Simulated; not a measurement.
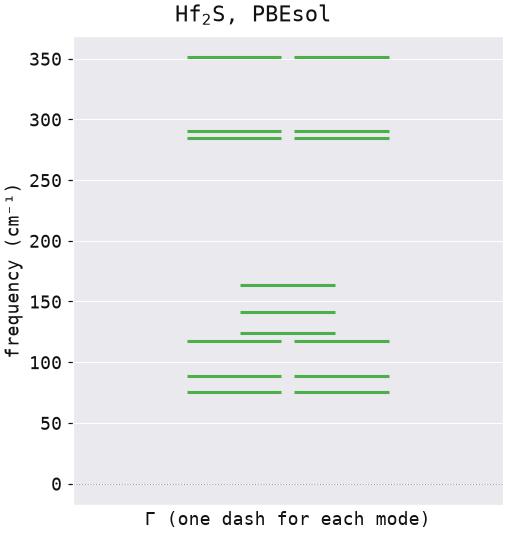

Zone-centre optical phonon frequencies (the three acoustic modes are left out) for Hf₂S, space group P6_3/mmc (No. 194).

No frequency is imaginary, so the structure is stable to these displacements (zone-boundary modes weren't tested here). The highest mode lies at 352.1 cm⁻¹. The optical modes lie at 75.2 (×2), 88.4 (×2), 117.4 (×2), 124.2, 141.0, 163.5, 284.6 (×2), 290.6 (×2), 351.1, 352.1 cm⁻¹.

Method: harmonic phonon frequencies at the zone centre with atoms at rest in the given cell, without the long-range term of polar modes, the three translations left out, imaginary frequencies are negative; plane waves with PAW datasets, Γ-centred k mesh. Level: PBEsol, no spin polarisation.

wave cutoff 420 eV; k mesh 12×12×4; occupations Fermi–Dirac; smearing width 0.15 eV; pressure 8 GPa; phonon method linear response.

The given structure:
```
Hf S
1.0
     3.27305    0.00000    0.00000
    -1.63652    2.83454    0.00000
     0.00000    0.00000   11.58046
Hf S
4 2
Direct
  0.66667 0.33333 0.89903
  0.33333 0.66667 0.39903
  0.66667 0.33333 0.60097
  0.33333 0.66667 0.10097
  0.00000 0.00000 0.75000
  0.00000 0.00000 0.25000
```

Keep in mind: metal sensitive to the k mesh.

Time and hardware: the PBEsol phonon run behind this took 6.5 min of wall time on 2 threads of Intel Xeon Platinum 8259CL (Skylake/Cascade Lake), with a peak memory of 3.8 GiB. Launch command: `dft run input.yaml --threads 2 --pin off --max-ram 6144MiB --backend cpu --events-out ev --progress --plain --runs-dir out`. The host was shared, and the program was a development build.
